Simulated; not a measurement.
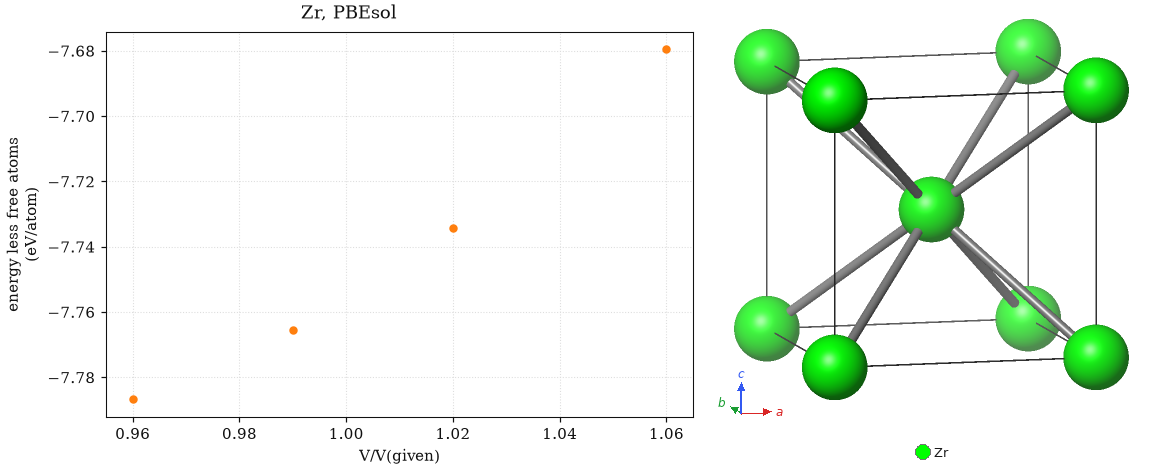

The figure shows the energy less free atoms against V/V(given) for Zr, space group Im-3m (No. 229). The conventional cell is drawn beside the plot.

Structure:
```cif
data_structure
_symmetry_space_group_name_H-M 'P 1'
_symmetry_Int_Tables_number 1
_cell_length_a 3.1350
_cell_length_b 3.1350
_cell_length_c 3.1350
_cell_angle_alpha 109.471
_cell_angle_beta 109.471
_cell_angle_gamma 109.471
_cell_volume 23.72
loop_
_atom_site_label
_atom_site_type_symbol
_atom_site_fract_x
_atom_site_fract_y
_atom_site_fract_z
_atom_site_occupancy
Zr1 Zr 0.00000 0.00000 0.00000 1
```

Computed with an electronic-structure code: periodic Kohn-Sham DFT of a crystal at fixed atoms, scaled to the stated factor times the given cell; pressure positive in compression, energy less spherical unpolarised free atoms. Level: PBEsol.

method all-electron LAPW; relativity scalar; k mesh 14×14×14; occupations Fermi–Dirac; smearing width 0.08 eV; basis error target 0.5 (meV/atom); nucleus Gaussian.

V(given) is 23.72 Å³/atom.

From this curve and the settings, what does the calculation give for the pressure at the same points?

The pressure falls from −3.586 GPa at V/V(given) 0.96 to −10.381 GPa at 1.06.

```
V/V(given)  pressure (GPa)
      0.96          -3.586
      0.99          -5.947
      1.02          -8.017
      1.06         -10.381
```

Caveats: the volumes run don't bracket the minimum of the energy, so any equilibrium value is extrapolated.

Run times: 4 timed runs behind this took 6 to 6.7 s of wall time each, on one thread of Intel Xeon Platinum 8488C (Sapphire Rapids). Launch command: `dft run input.yaml --threads 1 --pin off --max-ram 3072MiB --backend cpu --events-out ev --progress --plain --runs-dir out`. The hosts were shared with other jobs. The program was a development build.
